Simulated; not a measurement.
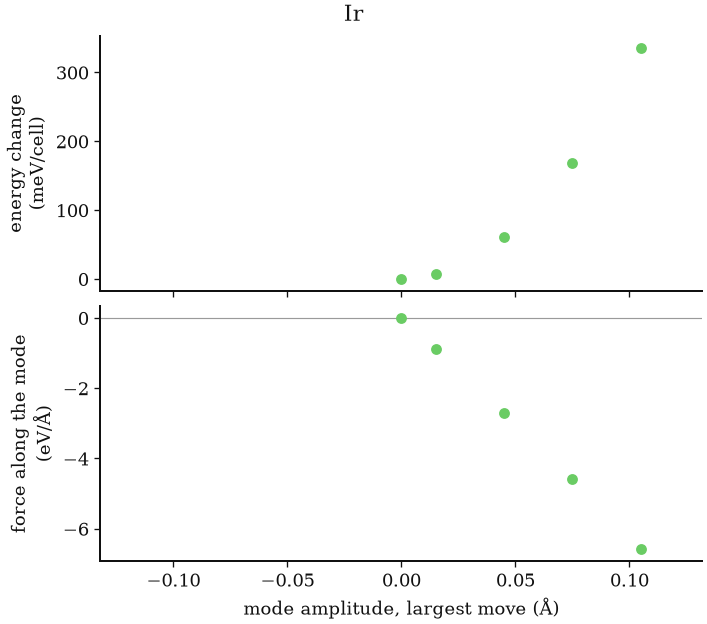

The plot gives the computed energy change and force along the mode against mode amplitude for Ir, space group Fm-3m (No. 225).

Starting cell:
```xyz
2
Lattice="0.0000 -1.9197 -1.9197 -1.9197 0.0000 -1.9197 1.9197 1.9197 -3.8394" Properties=species:S:1:pos:R:3 pbc="T T T"
Ir    0.0000    0.0000   -3.8394
Ir    0.0000    0.0000    0.0000
```

Displacement pattern for amplitude 1 (x, y, z for each atom, in the order of the cell):
```csv
atom,x,y,z
Ir1,-0.58,-0.58,0.58
Ir2,0.58,0.58,-0.58
```

How it was computed, with an electronic-structure code: a normal mode of the cell frozen into a crystal at growing amplitude, by plane-wave density functional theory with PAW datasets, free energies less that of the undisturbed cell; scalar-relativistic. Level: PBE, no spin polarisation.

```csv
setting,value
wave cutoff,420 eV
k mesh,24×24×20
occupations,Gaussian
smearing width,0.15 eV
k shift,"(0, 0, 0) (mesh steps)"
start,as given
```

The points at mode amplitude −0.09, −0.03, 0.06 and 0.12 follow from computed ones by symmetry.

The points at mode amplitude −0.120 Å, −0.090 Å, −0.060 Å, −0.030 Å, 0.030 Å, 0.060 Å, 0.090 Å and 0.120 Å are left out of the plot. What values does the calculation give there?

```csv
"mode amplitude, largest move (Å)",energy change (meV/cell),force along the mode (eV/Å)
-0.120,442.9,7.7
-0.090,245.1,5.6
-0.060,107.6,3.6
-0.030,26.7,1.8
0.030,26.7,-1.8
0.060,107.6,-3.6
0.090,245.1,-5.6
0.120,442.9,-7.7
```

Keep in mind: reference crystal is not relaxed.

Cost: 9 of the runs behind this (PBE single point; inputs of 2 atoms) took 38 to 60 s of wall time each (median 47 s), on 2 threads of Intel Xeon at 2.7 GHz. Launch command: `dft run input.yaml --threads 2 --pin off --max-ram 5120MiB --backend cpu --events-out ev --progress --plain --runs-dir out`. The hosts were shared, and the program was a development build.
